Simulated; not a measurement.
System: SiO2, space group P4_32_12 (No. 96), 12 atoms in the cell.

```xyz
12
Lattice="4.9756 0.0000 0.0000 0.0000 4.9756 0.0000 0.0000 0.0000 6.9009" Properties=species:S:1:pos:R:3 pbc="T T T"
Si    3.9966    3.9966    3.4504
Si    3.4668    1.5088    1.7252
Si    1.5088    3.4668    5.1757
Si    0.9790    0.9790    0.0000
O     3.7902    0.5492    2.9815
O     4.4263    1.1854    0.4690
O     0.5492    3.7902    3.9194
O     1.3024    1.9386    5.6446
O     1.1854    4.4263    6.4319
O     3.6732    3.0370    2.1942
O     1.9386    1.3024    1.2562
O     3.0370    3.6732    4.7067
```

r2SCAN, built-in PAW, no spin polarisation, no spin-orbit coupling, 6×6×4 k mesh, 500 eV cutoff.

What will the band structure look like? The path is Γ–X–M–Γ–Z–R–A–Z|X–R|M–A.

The material is gapped. The gap along this path is 6.36 eV and direct: both edges lie at Γ. The top valence level at Γ is a single band, not degenerate (spin aside). The top valence band spans 0.6 eV and the lowest conduction band 3.6 eV. The direct gaps are 8.97 eV at X, 10.00 eV at M and 9.10 eV at R.

The PAW data sets were made with another functional. LDA, GGA and most meta-GGA functionals understate gaps. The usual form of SiO2 is α-quartz.

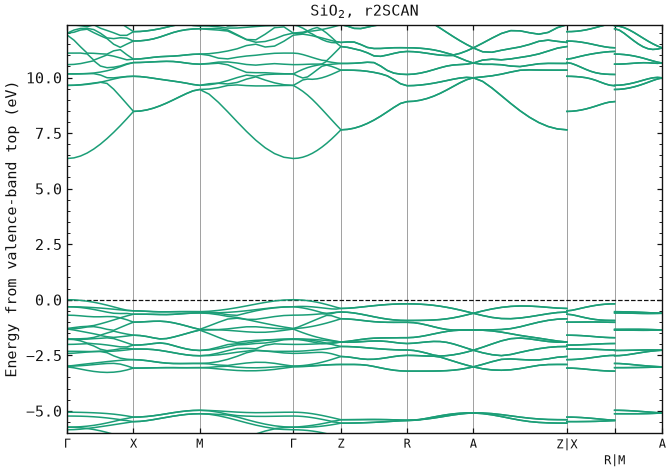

Band structure. Energies are counted from the top of the valence band.

A run of the r2SCAN band structure behind this (12 atoms in its input) needed 1.8 min on 4 threads of Intel Xeon at 2.5 GHz (Skylake/Cascade Lake), with a peak memory of 1.2 GiB. Launch command: `dft run input.yaml --threads 4 --pin off --max-ram 11264MiB --backend cpu --events-out ev --progress --plain --runs-dir out`. The host was shared, so the time is rough. The program was a development build.
